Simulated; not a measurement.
# Energy of Ti along a strain of the cell

System: Ti (I4/mmm, 1 atom in the cell).
Method: DFT r2SCAN, scalar-relativistic, plane waves, PAW, no spin polarisation.

The 5 runs differ only in the geometry, by a strain of the cell at fixed fractional positions. Against run 3, the strain is εxx = η and εyy = η. The structure derives from an entry of the Crystallography Open Database.

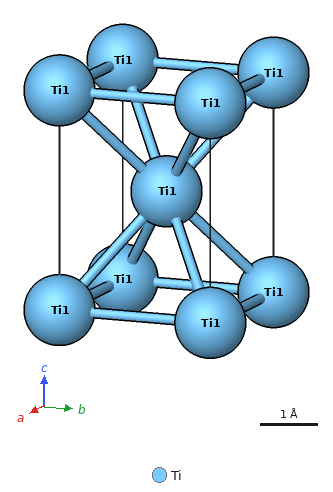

Figure 1. The structure of run 3 (ball-and-stick view of the cell 2 times as large as that of the calculation, set on its symmetry axes, seen slightly off an axis; atoms are numbered from 1 in the order of the input). An atom can appear more than once, as a periodic image.

### Input of run 3
```yaml
crystal:
  lattice:
    - [0.0, 2.03, 1.9691]
    - [2.03, 0.0, 1.9691]
    - [2.03, 2.03, 0.0]
  atoms:
    - { symbol: Ti, position: [0.0, 0.0, 0.0] }
basis:
  ecutwfc: 500
kpoints:
  mp_grid: { grid: [20, 20, 20] }
hamiltonian:
  xc: r2scan
scf:
  occupations: { method: gaussian, width: 0.15 }
output:
  forces: true
  stress: true
  eigenvalues: true
```

Command:
```bash
dft run input.yaml --threads 1 --pin off --max-ram 2560MiB --backend cpu --events-out ev --progress --plain --runs-dir out
```

Lattice vectors (Å) and fractional positions of run 3:
```
   0.000000    2.030000    1.969100
   2.030000    0.000000    1.969100
   2.030000    2.030000    0.000000
Ti  0.000000  0.000000  0.000000
```

Run 4 differs from it as follows:
```diff
-    - [0.0, 2.03, 1.9691]
-    - [2.03, 0.0, 1.9691]
-    - [2.03, 2.03, 0.0]
+    - [0.0, 2.06045, 1.9691]
+    - [2.06045, 0.0, 1.9691]
+    - [2.06045, 2.06045, 0.0]
```

### Results, with one run withheld

```tsv
run	strain parameter η (%)	free energy per atom, from the lowest run given (meV)	pressure (GPa)
1	−3.0000	100.48	17.58
2	−1.5000	55.82	12.76
3	0.0000	24.80	8.40
4	1.5000	?	?
5	3.0000	0.00	0.91
```

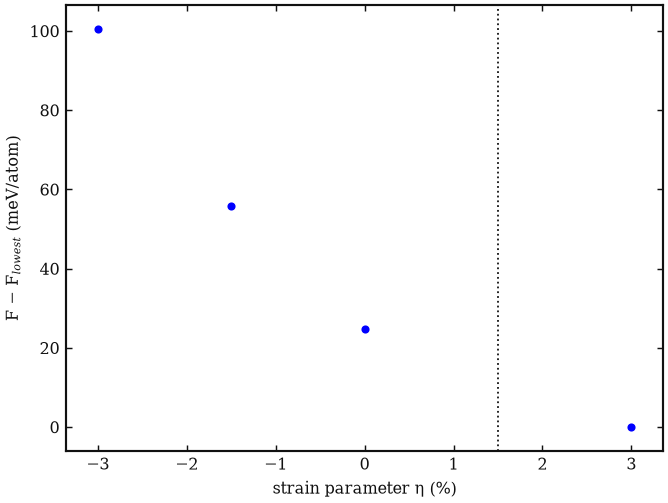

Figure 2. Free energy per atom of the runs given; the dotted line marks run 4.

Estimate the energy of run 4 from the others.

A quadratic polynomial in the coordinate, fitted to the 4 runs given, misses them by at most 0.27 meV per atom. With x = η + 0.3750, it reads F = 31.271 − 18.858 x + 2.8453 x² (meV per atom). At run 4 it gives 5.92 meV per atom, and the run itself gives 6.47. The fit has its minimum at η = 2.9389 %.

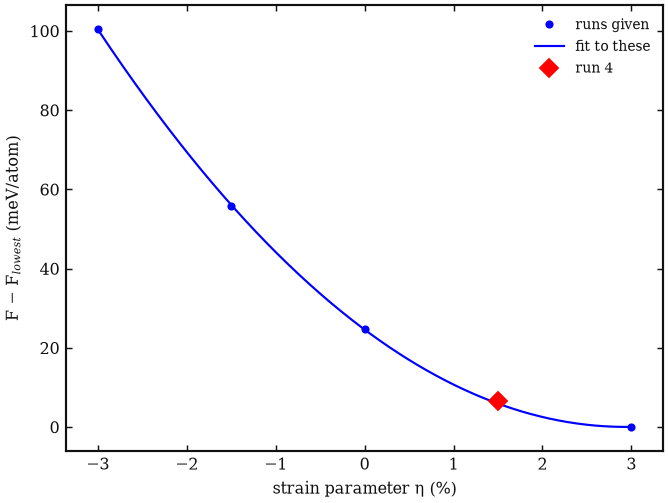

Figure 3. The fit and the withheld run.

### Output, shortened to warnings, some set-up lines, iterations and results (run 4)
```
Basis set: ecut = 500 eV, 427 PW (Γ), exchange–correlation on 96×96×96 points (64 copies of the dense FFT grid, shifted against one another)
Symmetry: 16 space group operations
k-points: 641 of 8000
Initial density: superposition of atomic densities (neutral atoms: chi_scale 0, normalization atom), corrected by the library's trained network
[...]
SCF iter   1: F=—  HF=-2504.272456 eV  |F-HF|=—  |Δ(HF+E_count)|=         —  Δρ=1.50e-2  dr2=3.37e-2  dr2_τ=9.03e-3  ethr=1.77e-3  ⟨swp⟩=4.4  Hψ=33968  notcnv=0
SCF iter   2: F=—  HF=-2504.296036 eV  |F-HF|=—  |Δ(HF+E_count)|=   2.36e-2  Δρ=4.62e-3  dr2=2.19e-3  dr2_τ=7.46e-4  ethr=2.81e-4  ⟨swp⟩=2.8  Hψ=17401  notcnv=0  defer=10
SCF iter   3: F=—  HF=-2504.295786 eV  |F-HF|=—  |Δ(HF+E_count)|=   2.50e-4  Δρ=1.78e-3  dr2=1.71e-4  dr2_τ=6.81e-5  ethr=1.82e-5  ⟨swp⟩=2.9  Hψ=10516  notcnv=0  defer=10
SCF iter   4: F=—  HF=-2504.296235 eV  |F-HF|=—  |Δ(HF+E_count)|=   4.49e-4  Δρ=1.49e-4  dr2=1.56e-6  dr2_τ=4.30e-7  ethr=1.42e-6  ⟨swp⟩=2.0  Hψ=10236  notcnv=0  defer=10
SCF iter   5: F=—  HF=-2504.296242 eV  |F-HF|=—  |Δ(HF+E_count)|=   6.49e-6  Δρ=3.16e-5  dr2=8.43e-8  dr2_τ=8.70e-9  ethr=1.30e-8  ⟨swp⟩=2.3  Hψ=9584  notcnv=0  defer=10
SCF iter   6: F=-2504.296242 eV  HF=-2504.296242 eV  |F-HF|=6.97e-9  |Δ(HF+E_count)|=   1.45e-7  Δρ=5.90e-6  dr2=3.10e-9  dr2_τ=4.53e-10  ethr=7.02e-10  ⟨swp⟩=2.1  Hψ=23237  …
SCF 1 converged in 6 iterations: F = -2504.296242 eV  dr2 = 3.10e-9
SCF converged after 6 iterations
Free energy (F): -2504.296242 eV
Harris-Foulkes:  -2504.296242 eV  (|F-HF|=6.97e-9)
Internal energy: -2504.278721 eV  (E = F + TS)
E sigma→0 (E₀):  -2504.287481 eV
Entropy (-TS):   -0.017521 eV (-17.521 meV/atom)
Fermi energy:    13.858471 eV
--- Per-component energies (eV) ---
  E_band       = -162.641140
  E_kinetic    = 273.541491
  E_local      = -788.656349  (includes V_loc(G=0)·N_el)
  E_nonlocal   = 7.445429
  E_hartree    = 324.711878
  E_xc         = -93.111219
  E_vxc        = -133.156542  (∫ρ·V_xc dr)
  E_paw        = -1056.912964  (= ΣΔE_a)
  E_vpaw       = -180.419449  (= ΣTr[D̂ρ^β])
  E_aug_tail   = 0.000083  (compensation charges beyond the density's cutoff)
  E_vtau       = 9.182081  (kinetic-family band-sum trace: ∫τ·v_τ [+ j·A + Jᵃ·Aᵃ] dr)
  E_ewald      = -1171.043611
  E_core_change = -0.253457  (= ΣΔE_core)
  E_smearing   = -0.017521  (= −TS)
  E_closure    = 0.000000  (closes the sum)
  Σ components = -2504.296242   (vs F -2504.296242, Δ=0.00e0)
--- Forces (eV/Å), atoms counted from 1 ---
  atom   1  Ti    -0.00000000     0.00000000    -0.00000000
  max |Σ_I F_I| component: 2.47e-32 eV/Å
--- Stress (GPa, compression-positive) ---
        3.975553       0.000000       0.000000
        0.000000       3.975553      -0.000000
        0.000000       0.000000       5.431163
  P = ⅓ Tr σ = 4.4608 GPa (44.608 kbar)
```

Time and hardware: 5 timed runs behind this (r2SCAN single point) took 7.6 to 18 s of wall time each (median 13 s), on one thread of Intel Xeon Platinum 8259CL (Skylake/Cascade Lake). The hosts were shared, so the times are rough. The program was a development build.
